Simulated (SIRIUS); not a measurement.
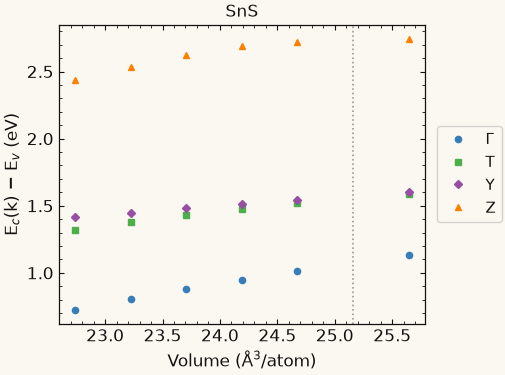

Lowest conduction level at each named k point, counted from the valence-band top at T. In reduced coordinates of the cell that was run, T is (0.5, 0, 0.5), Y is (0, 0, 0.5) and Z is (0.5, 0, 0). One run is left out (dotted line).

System: SnS, space group Pnma (No. 62), 8 atoms in the cell. The cell is scaled at fixed shape and fractional positions. At 24.19 Å³/atom, a = 11.20 Å, b = 3.99 Å, c = 4.33 Å, α = 90.00°, β = 90.00°, γ = 90.00°. Level of theory: LDA, all-electron FP-LAPW, no spin polarisation, no spin-orbit coupling, 2×5×4 k mesh, Fermi-Dirac smearing of 0.05 eV; code SIRIUS.

```csv
volume,Γ (eV),T (eV),Y (eV),Z (eV)
22.74 Å³/atom,0.72,1.32,1.42,2.43
23.22 Å³/atom,0.80,1.38,1.45,2.53
23.71 Å³/atom,0.88,1.43,1.48,2.62
24.19 Å³/atom,0.95,1.47,1.51,2.69
24.68 Å³/atom,1.02,1.52,1.55,2.72
25.64 Å³/atom,1.13,1.59,1.60,2.75
```

### Fill in the row for 25.16 Å³/atom.

Fits through the other points against the logarithm of the volume give 1.08 eV at Γ (a straight line), 1.56 eV at T (a straight line), 1.57 eV at Y (a straight line) and 2.74 eV at Z (a parabola). The run itself gives 1.08, 1.55, 1.57 and 2.74 eV, within 0.01 eV of the estimates.

Spin-orbit coupling is left out, which matters for Sn. LDA, GGA and most meta-GGA functionals understate gaps. A mesh with an odd division misses points of the zone boundary, where a smaller gap can lie.

Timing: 7 timed runs behind this (LDA equation of state; inputs of 8 atoms) needed 6.5 to 7.4 min of wall time each (median 6.6 min), on 2 threads of Arm Neoverse V2. The hosts were shared, so the times are rough.
